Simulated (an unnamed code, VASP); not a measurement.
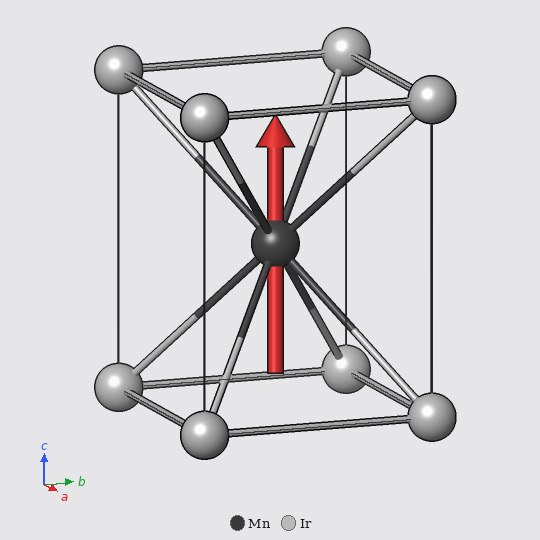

MnIr, CuAu (L1₀) type, space group P4/mmm (No. 123), a = 2.726 Å, b = 2.726 Å, c = 3.643 Å, α = 90.00°, β = 90.00°, γ = 90.00°. The run's cell of 2 atoms, with the site moments from the unnamed code (unnamed-code PAW) as arrows (above 0.25 μB; red up, blue down). The cell is a structure as deposited in the Crystallography Open Database.

One fixed geometry in three programs or potential sets. Alike in all runs: functional PBE; k mesh 10 × 10 × 7 on the run's cell of 2 atoms; occupations fermi-dirac, width 0.05 eV; collinear spin, ferromagnetic start; no spin-orbit coupling. All runs are metallic.

```tsv
program	pressure (GPa)	net moment (μB per cell of 2)
unnamed code (unnamed-code PAW)	-10.3	1.59
unnamed-code LAPW (all-electron)	-10.3	1.59
VASP (PBE potentials, release 64 Ir, Mn_pv)	?	?
```

> What does VASP (PBE potentials, release 64 Ir, Mn_pv) give?

A pressure of -9.9 GPa and a moment of 1.61 μB. The other rows span -10.3 to -10.3 GPa and 1.59 to 1.59 μB.

Plane-wave pressures hold the error of each finite cutoff. Each run keeps the magnetic state that it reached from a ferromagnetic start.

Caveat: a cell with one magnetic atom can't hold antiferromagnetic order, which such compounds often take.

Wall times: PBE single point in the unnamed code (2 runs), 4.7 to 56 s each on 2 threads of Arm Neoverse V1. Each time covers all that its run computed. The hosts were shared with other jobs. The unnamed code was a development build.
